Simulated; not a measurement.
## Single-point calculation, with input and output: Si16N (part 2 of 2)

The same run, continued: Si16N (slab, 34 atoms in the cell); DFT PBE+D3(BJ), scalar-relativistic, plane waves, PAW, PAW set soft_1, no spin polarisation; cutoff 420 eV, 6×6×1 k-mesh, Gaussian smearing of 0.05 eV. The structure derives from a Materials Project entry.

Output, continued:
```
--- Forces (eV/Å), atoms counted from 1 ---
  atom   1  Si    -0.00066101     0.00090611     0.50361169
  atom   2  Si     0.00076546    -0.00097228     0.50346899
  atom   3  Si     0.00124029     0.00006677     0.50323967
  atom   4  Si    -0.00068639    -0.00023577     0.50391226
  atom   5  Si     0.00166494     0.00159923    -0.67155132
  atom   6  Si     0.00053336     0.00000678    -0.67141462
  atom   7  Si    -0.00106977     0.00018033    -0.66838914
  atom   8  Si    -0.00091349    -0.00149387    -0.66991730
  atom   9  Si     0.00173549     0.00184392     0.22939386
  atom  10  Si     0.00013126    -0.00024839     0.22947032
  atom  11  Si    -0.00146432     0.00019894     0.22739310
  atom  12  Si    -0.00125363    -0.00199884     0.22821667
  atom  13  Si    -0.00135579     0.00177081    -0.05458830
  atom  14  Si     0.00128742    -0.00146580    -0.05518280
  atom  15  Si     0.00215858     0.00010553    -0.05416557
  atom  16  Si    -0.00171564    -0.00024918    -0.05413645
  atom  17  Si     0.00166502     0.00029197     0.01555940
  atom  18  Si     0.00008508     0.00069611     0.01358942
  atom  19  Si    -0.00267202     0.00022864     0.02182956
  atom  20  Si     0.00018272    -0.00103428     0.01589483
  atom  21  Si     0.00955220     0.00928305     0.03138850
  atom  22  Si     0.00173845    -0.00120671     0.02475769
  atom  23  Si    -0.00462746     0.00131395     0.02806189
  atom  24  Si    -0.00409047    -0.00904330     0.02856679
  atom  25  Si     0.00096109    -0.00333693    -0.00022032
  atom  26  Si    -0.00485341     0.00171571    -0.01498730
  atom  27  Si     0.00137383     0.00011810    -0.01220775
  atom  28  Si     0.00425226     0.00195249    -0.00628981
  atom  29  Si    -0.00222935    -0.00025756    -0.02842771
  atom  30  Si    -0.00565292     0.00184896    -0.04757656
  atom  31  Si    -0.00022749     0.00085671    -0.01948187
  atom  32  Si    -0.00118573    -0.00026191    -0.02355305
  atom  33  N      0.00907829    -0.00551814    -0.37031712
  atom  34  N     -0.00379954     0.00237644     0.31409434
  max |Σ_I F_I| component: 5.27e-5 eV/Å
--- Band table (eV; the first three rows and the last of 20) ---
  k-point 0: bands = ["-23.3750", "-11.7017", "-11.1589", "-10.4288", "-9.7599", "-9.5032", "-9.5027", "-9.5022", "-9.0034", "-9.0033", "-9.0032", "-8.6838", "-8.3929", "-8.3922", "-8.3919", "-7.6112", "-7.6094", "-7.6085", "-7.4493", "-7.4487", "-7.4487", "-7.0193", "-7.0190", "-7.0190", "-6.7956", "-6.7953", "-6.3744", "-6.3744", "-6.3741", "-6.1104", "-5.7799", "-5.7794", "-5.7793", "-5.4518", "-4.4724", "-3.6995", "-3.6989", "-3.6985", "-2.5536", "-2.5535", "-2.5533", "-2.4957", "-2.4366", "-2.4364", "-2.4359", "-2.1423", "-2.1419", "-2.1417", "-2.1302", "-2.1301", "-2.1298", "-1.6020", "-1.6018", "-1.6015", "-1.1560", "-1.1560", "-1.1557", "-1.0159", "-1.0158", "-0.6206", "-0.6205", "-0.1234", "-0.1233", "-0.0787", "-0.0764", "-0.0744", "-0.0700", "-0.0589", "-0.0579", "-0.0534", "0.3081", "0.3081", "0.9144", "0.9731", "0.9732", "0.9733", "1.4399", "1.4403", "1.4415", "1.6607", "1.9669", "1.9676", "1.9719", "2.1999", "2.4177", "2.4194", "2.4230", "2.6743", "2.6745", "2.6886", "2.7163", "2.7196", "2.8234", "2.8437", "3.1540", "3.1866", "3.2030", "3.2065", "3.2786", "3.2788", "3.6187", "3.9293", "3.9293"]
  k-point 1: bands = ["-23.3750", "-11.6201", "-11.0774", "-10.3469", "-9.8577", "-9.6768", "-9.5493", "-9.5488", "-9.3351", "-9.0440", "-9.0439", "-8.6846", "-8.6272", "-8.4000", "-8.3993", "-7.8624", "-7.5834", "-7.5821", "-7.4346", "-7.4344", "-7.2391", "-6.8978", "-6.8977", "-6.7957", "-6.7953", "-6.5880", "-6.2290", "-6.2287", "-6.0678", "-5.8721", "-5.6247", "-5.6241", "-5.4519", "-5.2474", "-4.4417", "-3.8837", "-3.7611", "-3.7605", "-2.8866", "-2.8864", "-2.7276", "-2.7272", "-2.5988", "-2.5038", "-2.4839", "-2.2316", "-2.2314", "-2.1261", "-2.1256", "-2.0612", "-1.9262", "-1.9261", "-1.9244", "-1.6898", "-1.5377", "-1.5375", "-1.5337", "-1.2725", "-1.1848", "-1.0884", "-0.7841", "-0.7251", "-0.3949", "-0.2810", "-0.1603", "-0.0080", "-0.0028", "0.0115", "0.0133", "0.1009", "0.1117", "0.1524", "0.9050", "1.0765", "1.5146", "1.5640", "1.5642", "1.9936", "1.9953", "2.0016", "2.0696", "2.3555", "2.3580", "2.5023", "2.5758", "2.7577", "2.7848", "2.7910", "2.8339", "2.8704", "2.9470", "2.9750", "2.9836", "3.0052", "3.1161", "3.2958", "3.3800", "3.3820", "3.4133", "3.4183", "3.4382", "3.5742", "3.9041"]
  k-point 2: bands = ["-23.3750", "-11.3773", "-10.8351", "-10.4522", "-10.1036", "-9.9156", "-9.6300", "-9.6295", "-9.4290", "-9.1841", "-9.1166", "-9.1165", "-8.6838", "-8.4779", "-8.4335", "-8.4328", "-7.6328", "-7.6324", "-7.2537", "-7.2533", "-6.7961", "-6.7956", "-6.6217", "-6.6215", "-6.5003", "-5.9753", "-5.9144", "-5.9141", "-5.6763", "-5.4525", "-5.2882", "-5.2879", "-4.8671", "-4.4228", "-4.2022", "-4.0894", "-3.9435", "-3.9432", "-3.3829", "-3.3827", "-3.3060", "-3.3057", "-2.9089", "-2.8992", "-2.7178", "-2.7171", "-2.7161", "-2.3269", "-2.2800", "-2.2595", "-2.2586", "-2.2032", "-2.2031", "-1.8868", "-1.8862", "-1.8594", "-1.6944", "-1.6554", "-1.5609", "-1.4609", "-1.3346", "-1.1511", "-0.8908", "-0.6383", "-0.2008", "-0.1611", "0.0732", "0.0779", "0.1578", "0.1611", "0.2425", "0.3547", "0.6449", "1.3400", "1.6534", "1.9535", "2.2059", "2.3265", "2.4931", "2.4956", "2.7611", "2.7916", "2.8329", "2.8796", "2.9086", "2.9229", "2.9494", "3.0363", "3.0890", "3.0934", "3.0988", "3.4927", "3.4943", "3.5644", "3.6425", "3.7384", "3.8434", "3.9230", "4.0126", "4.0143", "4.1575", "4.1606", "4.1995"]
  k-point 19: bands = ["-23.3750", "-10.9817", "-10.9806", "-10.4408", "-10.4398", "-9.7083", "-9.7070", "-9.6656", "-9.6655", "-9.1494", "-9.1493", "-9.0240", "-9.0230", "-8.6832", "-8.4546", "-8.4540", "-7.6671", "-7.6669", "-7.1293", "-7.1291", "-6.7961", "-6.7957", "-6.4620", "-6.4616", "-6.0071", "-6.0055", "-5.7340", "-5.7336", "-5.4524", "-5.0931", "-5.0929", "-4.7808", "-4.7796", "-4.0962", "-4.0961", "-3.8515", "-3.8504", "-3.6867", "-3.6864", "-3.6220", "-3.6215", "-3.5092", "-3.5089", "-3.0256", "-3.0254", "-2.9900", "-2.9887", "-2.9318", "-2.9303", "-2.5256", "-2.5256", "-2.2862", "-2.2855", "-1.9592", "-1.9578", "-1.8201", "-1.8200", "-1.6553", "-1.6513", "-1.5426", "-1.5415", "-1.0226", "-1.0211", "-0.5810", "-0.5804", "0.1124", "0.1160", "0.1829", "0.1867", "0.2364", "0.2391", "0.3882", "0.4024", "1.6562", "1.6618", "1.8996", "1.9013", "2.3300", "2.3311", "2.6028", "2.6041", "2.7948", "2.8131", "3.0764", "3.1001", "3.1653", "3.1708", "3.2486", "3.2497", "3.5080", "3.5085", "3.7612", "3.7666", "4.0754", "4.0766", "4.1368", "4.1634", "4.4079", "4.4080", "4.7593", "4.7595", "4.8624", "4.8675"]
```

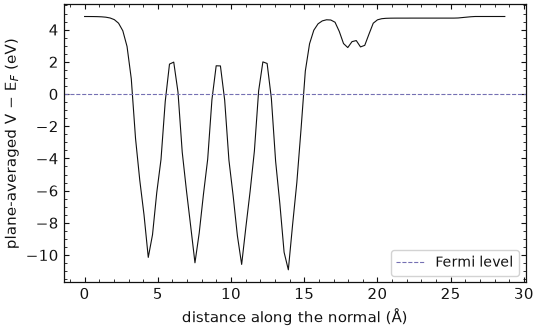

**Figure 1.** Plane average of the electrostatic potential energy of an electron across the cell, from the Fermi level. The vacuum level lies 4.72 eV above the Fermi level on the upper side and 4.82 eV on the lower.

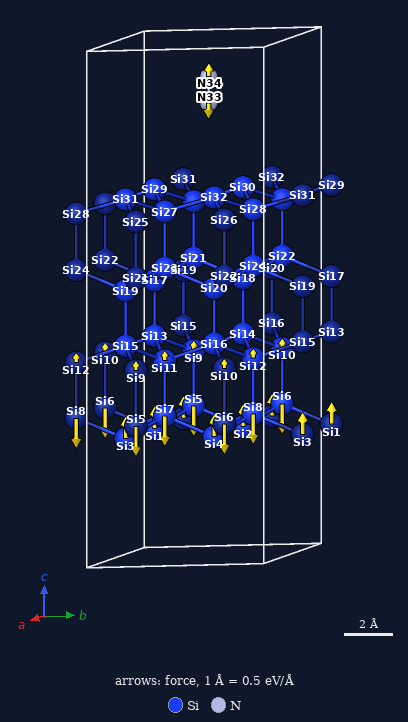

**Figure 2.** Forces on the atoms as yellow arrows (ball-and-stick view of the cell of the calculation, with the vacuum cut short, seen slightly off an axis; neighbours outside the cell are drawn fainter; atoms are numbered from 1 in the order of the input); the smallest are left out. The largest act on Si5, Si6, Si7, Si8 (0.67 eV/Å); Si1, Si2, Si3, Si4 (0.50 eV/Å); N33 (0.37 eV/Å); N34 (0.31 eV/Å), among others. The geometry is not a stationary point of this energy.

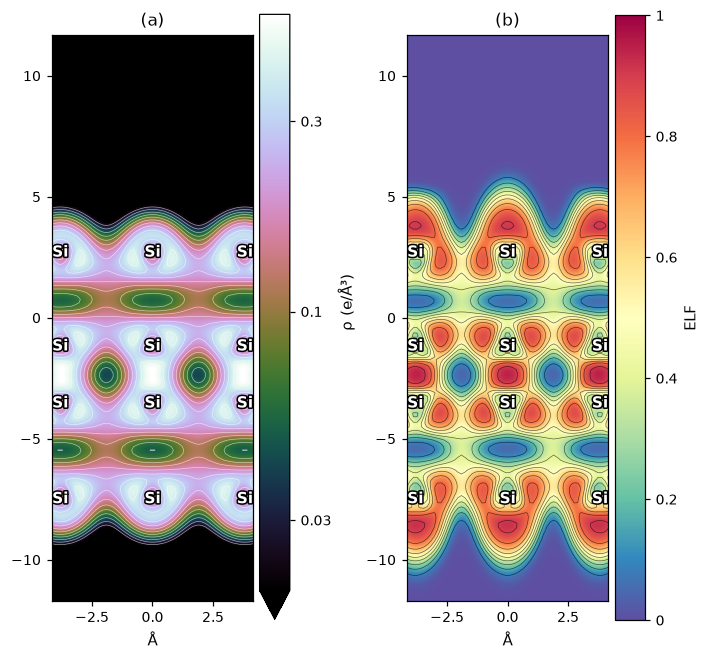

**Figure 3.** (a) valence electron density; (b) ELF on the (100) plane of the calculation cell, a cut from vacuum to vacuum. Si–Si (2.36 Å): ρ is about 0.55 e/Å³ halfway, a local maximum along the line; the ELF peaks at about 0.95 between the atoms, which marks a shared electron pair. The density dies away to nearly zero in the vacuum. The fields are those of the smooth PAW valence density.

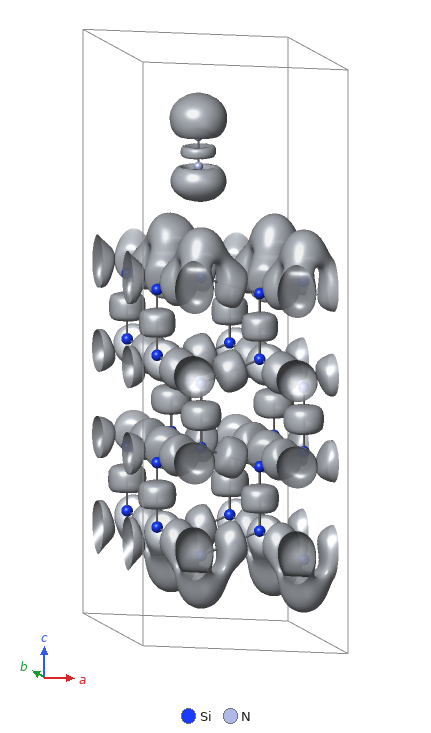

**Figure 4.** Isosurface of the ELF at 0.75 (grey), seen slightly off an axis. Core shells and regions of very low density are left out. Sticks mark near contacts. Along the contacts the grid gives the following. N–N (1.10 Å): the ELF peaks at about 0.85 between the atoms (inside overlapping PAW spheres, so only a guide); a double or triple bond. Si–Si (2.31 Å): the ELF peaks at about 0.95 between the atoms, which marks localised, shared-pair bonding.

Timing: the PBE+D3(BJ) single point behind this (34 atoms in its input) took 74 s of wall time on 2 threads of AMD EPYC 9R45 (Zen 5), with a peak memory of 3.3 GiB. The command was `dft run input.yaml --threads 2 --pin off --max-ram 6144MiB --backend cpu --events-out ev --progress --plain --runs-dir out`. The host was shared, so the time is rough. The program was a development build.
